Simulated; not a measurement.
A periodic structure is given below.

```cif
data_structure
_symmetry_space_group_name_H-M 'P 1'
_symmetry_Int_Tables_number 1
_cell_length_a 5.8430
_cell_length_b 5.8430
_cell_length_c 5.9014
_cell_angle_alpha 90.000
_cell_angle_beta 90.000
_cell_angle_gamma 90.000
_cell_volume 201.48
loop_
_atom_site_label
_atom_site_type_symbol
_atom_site_fract_x
_atom_site_fract_y
_atom_site_fract_z
_atom_site_occupancy
Te1 Te 0.50000 0.00000 0.00000 1
Te2 Te 0.00000 0.50000 0.00000 1
Te3 Te 0.00000 0.00000 0.50000 1
Hg1 Hg 0.00000 0.00000 0.00000 1
Te4 Te 0.50000 0.50000 0.50000 1
Hg2 Hg 0.50000 0.50000 0.00000 1
Hg3 Hg 0.50000 0.00000 0.50000 1
Hg4 Hg 0.00000 0.50000 0.50000 1
```

What would a drawing of this structure show?

The stoichiometry is HgTe. Strictly the space group is I4/mmm (No. 139, within 0.01 Å). It is a distorted form of a face-centred cubic structure, space group Fm-3m (No. 225) within 0.25 Å: rock salt (NaCl type). Content of the cell: 4 Hg, 4 Te (Z = 4). Each Te atom is coordinated by six Hg in an octahedral arrangement at 2.92 to 2.95 Å. Hg is surrounded by six Te in an octahedral arrangement at 2.92 to 2.95 Å. The bonds build a three-dimensional framework.

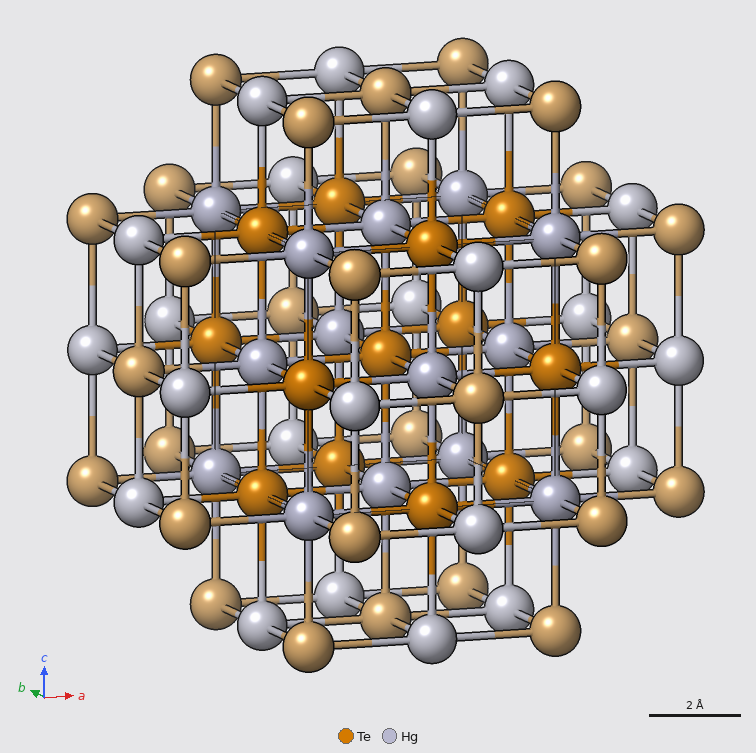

This ball-and-stick model is shown slightly off an axis. The drawn cell (a repeat of the simulation cell) is drawn as a box. Atoms outside the box are added where they are bonded to one inside, in fainter colours. Colours: mercury light grey, tellurium orange.

Starting structure: a structure as deposited in the Crystallography Open Database. The cell was then strained or its atoms displaced on purpose. The program was used for an electronic-structure calculation on it.

At this level of theory the cell isn't at rest (compressed, at 9 GPa), so its distances can differ from those at equilibrium, the more so the softer the solid.

Time and hardware: the run behind this (2 atoms in its input) took 9.9 s of wall time on one thread of Intel Xeon Platinum 8488C (Sapphire Rapids), with a peak memory of 0.6 GiB. Command: `dft run input.yaml --threads 1 --pin off --max-ram 3072MiB --backend cpu --events-out ev --progress --plain --runs-dir out`. The host was shared, so the time is rough. The program was a development build.
